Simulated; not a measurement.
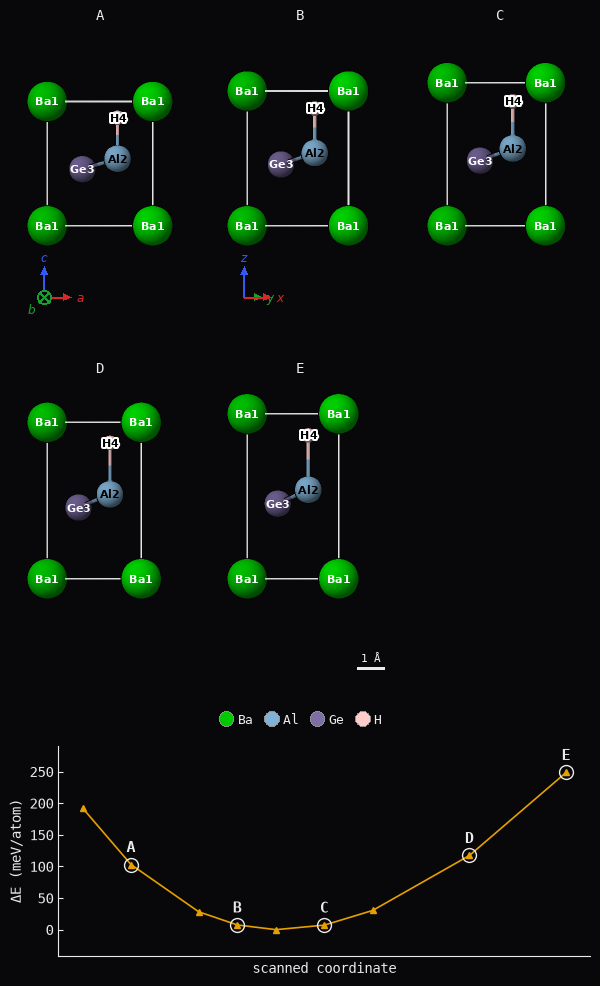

Frames of a one-coordinate scan of solid BaAlGeH (P3m1). x, y and z are the Cartesian axes of the input. The picture is a ball-and-stick view of the cell of the calculation, seen along the b axis.

Method: DFT r2SCAN, scalar-relativistic, plane waves, PAW. (plane-wave cutoff 500 eV; k-point mesh 12 × 12 × 6; occupations gaussian; smearing width 0.05 eV; no spin polarisation). Energies (free energies at the smearing named) are counted from the cell as listed in its source, which wasn't relaxed.

**Which coordinate changes from frame to frame?**

The ratio of the cell's length along z to its lengths across, counted as 1 for the reference, is changed at fixed volume (a c/a path), with the atoms kept at their fractional coordinates. In the frames the relative ratio is 0.85 (A), 0.96 (B), 1.05 (C), 1.20 (D), 1.30 (E). Of the computed points the lowest is at the relative ratio 1.00, 0.0 meV/atom. At the ends of the scan the energy is 192.3 meV/atom (0.80) and 248.8 meV/atom (1.30). The distortion keeps the space group P3m1. At the relative ratio 1.30 the cell of the drawing goes a 4.345 → 3.981 Å, b 4.345 → 3.981 Å, c 5.216 → 6.213 Å.

Timing: 9 of the runs behind this (r2SCAN single point; inputs of 4 atoms) needed 38 to 53 s of wall time each (median 44 s), on one thread of Arm Neoverse V1. Launch command: `dft run input.yaml --threads 1 --pin off --max-ram 2560MiB --backend cpu --events-out ev --progress --plain --runs-dir out`. The hosts were shared, so the times are rough. The program was a development build.
